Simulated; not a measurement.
Geometry relaxation, with input and output: Ga2O3 (part 2 of 2)

Continued. System: Ga2O3 (Cmcm, 10 atoms in the cell). Method: DFT r2SCAN, scalar-relativistic, plane waves, PAW, no spin polarisation; cutoff 500 eV, 8×8×4 k-mesh, Gaussian smearing of 0.1 eV. The structure derives from a Materials Project entry.

Geometry of the input (Å; fractional positions):
```
1.4102  -4.6972  0.0000
1.4102  4.6972  0.0000
0.0000  0.0000  7.2840
Ga 0.2480  0.7520  0.7500
Ga 0.7520  0.2480  0.2500
Ga 0.0000  0.0000  0.0000
Ga 0.0000  0.0000  0.5000
O  0.3631  0.6369  0.4252
O  0.6369  0.3631  0.5748
O  0.6369  0.3631  0.9252
O  0.3631  0.6369  0.0748
O  0.1070  0.8930  0.2500
O  0.8930  0.1070  0.7500
```

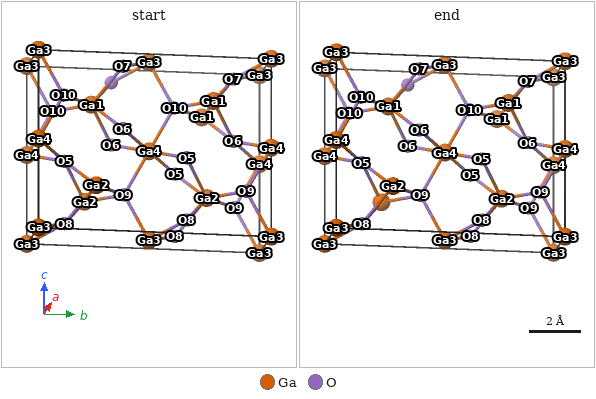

Fig. 1: Before (left) and after (right) the relaxation, at one scale (ball-and-stick view of the cell 2 times as large as that of the calculation, set on its symmetry axes, seen at an oblique angle). Over 3 geometry steps the energy falls by 0.144 eV per cell of the calculation. Largest force component: 0.22 eV/Å at the start, 0.036 eV/Å at the end. Pressure: −9.84 GPa at the start and 0.14 GPa at the end. The largest moves relative to the cell, 0.007 Å, are those of O5, O6, O7, O8, O9 and O10. Largest moves by element: O 0.007 Å, Ga 0.004 Å. Cell: a 2.820 → 2.775 Å (−1.6 %), b 9.394 → 9.236 Å (−1.7 %), c 7.284 → 7.187 Å (−1.3 %). Volume −4.6 %. Distances before and after: Ga1–O6 2.170 → 2.130 Å, Ga3–O10 2.080 → 2.047 Å, Ga3–O7 1.985 → 1.955 Å, Ga1–O10 1.960 → 1.936 Å. The space group stays Cmcm (No. 63). A last SCF at the same geometry on a re-selected plane-wave basis shifts the energy by +3.8 meV per cell of the calculation. (Atoms are counted from 1 in the order of the input.)

```
basis re-selected at this cell: Δ(F+E_penalty+E_count) = +3.784e-3 eV, ΔP = +0.014 GPa vs the last step (what re-selecting the basis moved, of the pressure what is left beyond the Pulay correction that the steps carried, after the strain that the cell walked since its last selection, with what the two solves' SCF thresholds leave and, on support functions, any second-order correction that the steps lacked; it is no measure of the basis error at this ecutwfc). This SCF's stress stands 2.51e-1 GPa from its target on what of the cell is left free (relax.cell.stress_tol is 5.00e-1 GPa) and its largest allowed force component is 3.57e-2 eV/Å (relax.f_tol is 5.00e-2 eV/Å): within both
SCF converged after 5 iterations
Free energy (F): -18575.026189 eV
Harris-Foulkes:  -18575.026189 eV  (|F-HF|=1.03e-9)
Internal energy: -18575.026189 eV  (E = F + TS)
E sigma→0 (E₀):  -18575.026189 eV
Fermi energy:    11.460487 eV
--- Per-component energies (eV) ---
  E_band       = 14.510062
  E_kinetic    = 1528.823836
  E_local      = -8050.675491  (includes V_loc(G=0)·N_el)
  E_nonlocal   = 2033.183439
  E_hartree    = 3659.483522
  E_xc         = -684.549732
  E_vxc        = -863.140488  (∫ρ·V_xc dr)
  E_paw        = -9023.080661  (= ΣΔE_a)
  E_vpaw       = -2003.501587  (= ΣTr[D̂ρ^β])
  E_aug_tail   = 0.005914  (compensation charges beyond the density's cutoff)
  E_vtau       = 50.845360  (kinetic-family band-sum trace: ∫τ·v_τ [+ j·A + Jᵃ·Aᵃ] dr)
  E_ewald      = -8035.413092
  E_core_change = -2.803925  (= ΣΔE_core)
  E_smearing   = -0.000000  (= −TS)
  E_closure    = 0.000000  (closes the sum)
  Σ components = -18575.026189   (vs F -18575.026189, Δ=0.00e0)
--- Forces (eV/Å), atoms counted from 1 ---
  atom   1  Ga     0.00000000     0.03568858    -0.00000000
  atom   2  Ga    -0.00000000    -0.03568858     0.00000000
  atom   3  Ga    -0.00000000     0.00000000     0.00000000
  atom   4  Ga     0.00000000     0.00000000    -0.00000000
  atom   5  O      0.00000000    -0.01018094    -0.01859788
  atom   6  O     -0.00000000     0.01018094     0.01859788
  atom   7  O      0.00000000     0.01018094    -0.01859788
  atom   8  O     -0.00000000    -0.01018094     0.01859788
  atom   9  O      0.00000000    -0.00684498    -0.00000000
  atom  10  O     -0.00000000     0.00684498     0.00000000
  max |Σ_I F_I| component: 6.94e-18 eV/Å
--- Stress (GPa, compression-positive) ---
        0.111875      -0.000000      -0.000000
       -0.000000       0.250904      -0.000000
       -0.000000      -0.000000       0.071220
  P = ⅓ Tr σ = 0.1447 GPa (1.447 kbar)
--- Band table (eV; the first three rows and the last of 63) ---
  k-point 0: bands = ["-10.4134", "-9.1700", "-9.0799", "-8.3763", "-8.3052", "-7.7721", "-3.9334", "-3.8701", "-3.8066", "-3.7418", "-3.7328", "-3.7304", "-3.6926", "-3.6405", "-3.5957", "-3.5284", "-3.3966", "-3.3906", "-3.2841", "-3.2531", "-3.1796", "-3.1619", "-3.0447", "-3.0391", "-3.0247", "-2.5862", "2.5804", "4.0283", "4.3138", "4.9800", "6.1812", "6.2294", "6.8174", "8.2410", "8.3033", "8.4850", "8.6776", "8.7094", "8.8315", "9.3507", "9.4119", "9.4417", "9.7098", "10.2733", "12.6181", "15.4545", "17.4092", "18.7139", "19.3962", "19.9559", "21.1476", "21.4164", "21.6864", "21.9424"]
  k-point 1: bands = ["-10.3149", "-9.6104", "-8.7151", "-8.4078", "-8.2261", "-7.8339", "-3.9283", "-3.8888", "-3.7719", "-3.7405", "-3.7328", "-3.7222", "-3.6848", "-3.6483", "-3.6325", "-3.5920", "-3.3587", "-3.3483", "-3.2790", "-3.2571", "-3.1652", "-3.1342", "-3.0370", "-3.0269", "-3.0205", "-2.6650", "2.6159", "3.3282", "4.8860", "5.2647", "5.6091", "6.8137", "7.4970", "7.6998", "8.2922", "8.3553", "8.6264", "8.7242", "9.0404", "9.2785", "9.4082", "9.4439", "9.4522", "9.7956", "13.2652", "15.2256", "17.4033", "18.7679", "19.1697", "20.1828", "21.0710", "21.3249", "21.7374", "21.9690"]
  k-point 2: bands = ["-10.0329", "-10.0329", "-8.5032", "-8.5032", "-8.0139", "-8.0139", "-3.9130", "-3.9130", "-3.7371", "-3.7371", "-3.7083", "-3.7083", "-3.6701", "-3.6701", "-3.6666", "-3.6666", "-3.3292", "-3.3292", "-3.2675", "-3.2675", "-3.1351", "-3.1351", "-3.0320", "-3.0320", "-2.8589", "-2.8589", "2.8208", "2.8208", "5.0569", "5.0569", "6.4904", "6.4904", "7.8317", "7.8317", "8.4123", "8.4123", "8.5505", "8.5505", "8.8419", "8.8419", "9.4265", "9.4265", "9.4636", "9.4636", "14.3808", "14.3808", "17.9100", "17.9100", "19.9006", "19.9006", "21.1321", "21.1321", "21.8577", "21.8577"]
  k-point 62: bands = ["-9.3965", "-9.3965", "-9.1275", "-9.1275", "-8.1864", "-8.1864", "-3.9110", "-3.9110", "-3.7380", "-3.7380", "-3.7331", "-3.7331", "-3.6707", "-3.6707", "-3.6578", "-3.6578", "-3.3257", "-3.3257", "-3.2663", "-3.2663", "-3.1538", "-3.1538", "-3.0340", "-3.0340", "-2.8178", "-2.8178", "3.1742", "3.1742", "5.1183", "5.1183", "6.3717", "6.3717", "7.6800", "7.6800", "8.0020", "8.0020", "8.4853", "8.4853", "9.2823", "9.2823", "9.5472", "9.5472", "9.6220", "9.6220", "15.5781", "15.5781", "16.9865", "16.9865", "18.1962", "18.1962", "22.5275", "22.5275", "23.1182", "23.1182"]
--- Relaxed structure (4 steps of the walk, 4 accepted, 1 SCFs on fresh bases) ---
  F+E_penalty+E_count = -18575.02618906 eV   max|allowed force component| = 3.569e-2 eV/Å   (the final SCF, on the basis selected at the relaxed cell)
  cell:  # Å, volume = 92.0820 Å³
    - [1.3872547803997584, -4.617853972482933, 7.877365555868407e-18]
    - [1.3872547803997584, 4.617853972482933, -7.877365555868407e-18]
    - [-1.4145468770642313e-33, -1.2215575265579941e-17, 7.187008896620841]
  atoms:
    - { symbol: Ga, position: [0.24756583399158022, 0.7524341660084197, 0.7499999999999999] }
    - { symbol: Ga, position: [0.7524341660084197, 0.24756583399158022, 0.25] }
    - { symbol: Ga, position: [1.8465521515142334e-20, -1.8465521515142268e-20, 1.6373116491782457e-20] }
    - { symbol: Ga, position: [1.846552151514237e-20, -1.8465521515142274e-20, 0.5] }
    - { symbol: O, position: [0.36295357537783257, 0.6370464246221674, 0.42430969131762375] }
    - { symbol: O, position: [0.6370464246221674, 0.36295357537783257, 0.5756903086823765] }
    - { symbol: O, position: [0.6370464246221674, 0.36295357537783257, 0.9243096913176236] }
    - { symbol: O, position: [0.36295357537783257, 0.6370464246221674, 0.07569030868237633] }
    - { symbol: O, position: [0.1062650344850834, 0.8937349655149168, 0.25] }
    - { symbol: O, position: [0.8937349655149168, 0.1062650344850834, 0.7499999999999999] }
```

Trajectory as extended XYZ (Å, eV, eV/Å), 5 frames, from step=1 to step=5
```
10
Lattice="1.4102 -4.6972 0.0000 1.4102 4.6972 0.0000 0.0000 0.0000 7.2840" Properties=species:S:1:pos:R:3:forces:R:3 step=1 energy=-18574.88603 pressure_GPa=-9.84
Ga    1.4102    2.3672    5.4630    0.0000  -0.1042   0.0000
Ga    1.4102   -2.3672    1.8210    0.0000   0.1042   0.0000
Ga    0.0000    0.0000    0.0000    0.0000   0.0000   0.0000
Ga    0.0000    0.0000    3.6420    0.0000   0.0000   0.0000
O     1.4102    1.2859    3.0974    0.0000  -0.2112  -0.0590
O     1.4102   -1.2859    4.1866    0.0000   0.2112   0.0590
O     1.4102   -1.2859    6.7394    0.0000   0.2112  -0.0590
O     1.4102    1.2859    0.5446    0.0000  -0.2112   0.0590
O     1.4102    3.6917    1.8210    0.0000  -0.2169   0.0000
O     1.4102   -3.6917    5.4630    0.0000   0.2169   0.0000
10
Lattice="1.3969 -4.6439 0.0000 1.3969 4.6439 0.0000 0.0000 0.0000 7.2194" Properties=species:S:1:pos:R:3:forces:R:3 step=2 energy=-18575.00734 pressure_GPa=-3.88
Ga    1.3969    2.3384    5.4146    0.0000   0.0237   0.0000
Ga    1.3969   -2.3384    1.8049    0.0000  -0.0237   0.0000
Ga    0.0000    0.0000    0.0000    0.0000   0.0000   0.0000
Ga    0.0000    0.0000    3.6097    0.0000   0.0000   0.0000
O     1.3969    1.2758    3.0684    0.0000  -0.1285  -0.0525
O     1.3969   -1.2758    4.1510    0.0000   0.1285   0.0525
O     1.3969   -1.2758    6.6781    0.0000   0.1285  -0.0525
O     1.3969    1.2758    0.5413    0.0000  -0.1285   0.0525
O     1.3969    3.6563    1.8049    0.0000  -0.0549   0.0000
O     1.3969   -3.6563    5.4146    0.0000   0.0549   0.0000
10
Lattice="1.3873 -4.6281 0.0000 1.3873 4.6281 0.0000 0.0000 0.0000 7.1617" Properties=species:S:1:pos:R:3:forces:R:3 step=3 energy=-18575.02880 pressure_GPa=0.44
Ga    1.3873    2.3377    5.3713    0.0000   0.0187   0.0000
Ga    1.3873   -2.3377    1.7904    0.0000  -0.0187   0.0000
Ga    0.0000    0.0000    0.0000    0.0000   0.0000   0.0000
Ga    0.0000    0.0000    3.5809    0.0000   0.0000   0.0000
O     1.3873    1.2646    3.0379    0.0000   0.0465   0.0125
O     1.3873   -1.2646    4.1239    0.0000  -0.0465  -0.0125
O     1.3873   -1.2646    6.6187    0.0000  -0.0465   0.0125
O     1.3873    1.2646    0.5430    0.0000   0.0465  -0.0125
O     1.3873    3.6408    1.7904    0.0000   0.0032   0.0000
O     1.3873   -3.6408    5.3713    0.0000  -0.0032   0.0000
10
Lattice="1.3873 -4.6179 0.0000 1.3873 4.6179 0.0000 0.0000 0.0000 7.1870" Properties=species:S:1:pos:R:3:forces:R:3 step=4 energy=-18575.02997 pressure_GPa=0.13
Ga    1.3873    2.3314    5.3903    0.0000   0.0355   0.0000
Ga    1.3873   -2.3314    1.7968    0.0000  -0.0355   0.0000
Ga    0.0000    0.0000    0.0000    0.0000   0.0000   0.0000
Ga    0.0000    0.0000    3.5935    0.0000   0.0000   0.0000
O     1.3873    1.2657    3.0495    0.0000  -0.0104  -0.0186
O     1.3873   -1.2657    4.1375    0.0000   0.0104   0.0186
O     1.3873   -1.2657    6.6430    0.0000   0.0104  -0.0186
O     1.3873    1.2657    0.5440    0.0000  -0.0104   0.0186
O     1.3873    3.6364    1.7968    0.0000  -0.0070   0.0000
O     1.3873   -3.6364    5.3903    0.0000   0.0070   0.0000
10
Lattice="1.3873 -4.6179 0.0000 1.3873 4.6179 0.0000 0.0000 0.0000 7.1870" Properties=species:S:1:pos:R:3:forces:R:3 step=5 energy=-18575.02619 pressure_GPa=0.14
Ga    1.3873    2.3314    5.3903    0.0000   0.0357   0.0000
Ga    1.3873   -2.3314    1.7968    0.0000  -0.0357   0.0000
Ga    0.0000    0.0000    0.0000    0.0000   0.0000   0.0000
Ga    0.0000    0.0000    3.5935    0.0000   0.0000   0.0000
O     1.3873    1.2657    3.0495    0.0000  -0.0102  -0.0186
O     1.3873   -1.2657    4.1375    0.0000   0.0102   0.0186
O     1.3873   -1.2657    6.6430    0.0000   0.0102  -0.0186
O     1.3873    1.2657    0.5440    0.0000  -0.0102   0.0186
O     1.3873    3.6364    1.7968    0.0000  -0.0068   0.0000
O     1.3873   -3.6364    5.3903    0.0000   0.0068   0.0000
```

A run of the r2SCAN cell relaxation behind this (10 atoms in its input) took 2.9 min (wall time) on 2 threads of Intel Xeon at 2.5 GHz (Skylake/Cascade Lake), with a peak memory of 0.91 GiB. Launch command: `dft run input.yaml --threads 2 --pin off --max-ram 5120MiB --backend cpu --events-out ev --progress --plain --runs-dir out`. The host was shared, and the program was a development build.
